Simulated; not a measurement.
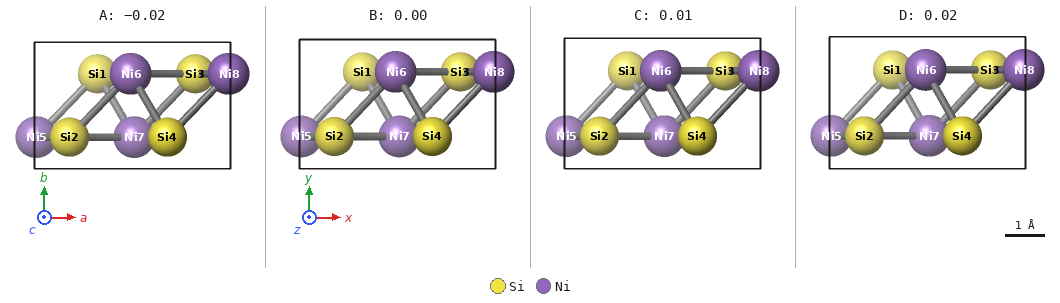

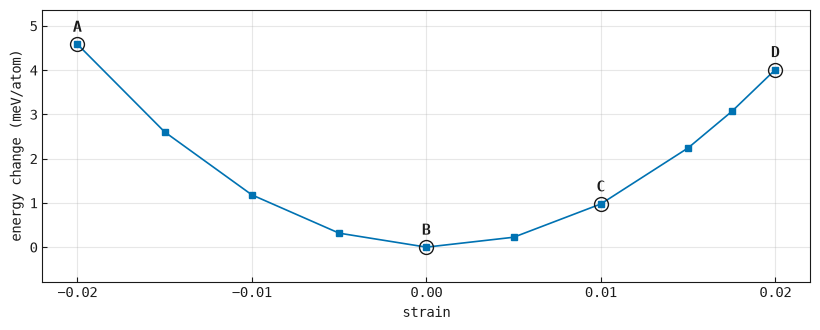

Energy scan for crystalline SiNi (Pnma), in which the cell is strained along y alone, with the atoms kept at their fractional coordinates. x, y and z are the Cartesian axes of the input. The lettered frames are marked on the plot. The picture is a ball-and-stick view of the cell of the calculation, seen along the c axis.

Method: DFT PBEsol, scalar-relativistic, plane waves, PAW. Set-up: plane-wave cutoff 420 eV; k-point mesh 8 × 12 × 8; occupations gaussian; smearing width 0.15 eV; no spin polarisation. Energies (free energies at the smearing named) are counted from the relaxed crystal.

**Describe the profile.**

Of the computed points the lowest is at the strain 0.00, 0.00 meV/atom. The end points stand at 4.59 meV/atom (−0.02) and 4.01 meV/atom (0.02). The curvature at zero strain, (1/V) d²E/dε², is about 290 GPa; it is C₂₂ with clamped ions. The distortion keeps the space group Pnma. At the strain −0.02 the cell of the drawing goes b 3.358 → 3.291 Å.

Limits of the set-up: an element that often carries a moment was run without spin polarisation.

Time and hardware: 10 of the runs behind this (PBEsol single point; inputs of 8 atoms) took 26 to 44 s of wall time each (median 28 s), on 2 threads of Intel Xeon Platinum 8259CL (Skylake/Cascade Lake). The hosts were shared, so the times are rough. The program was a development build.
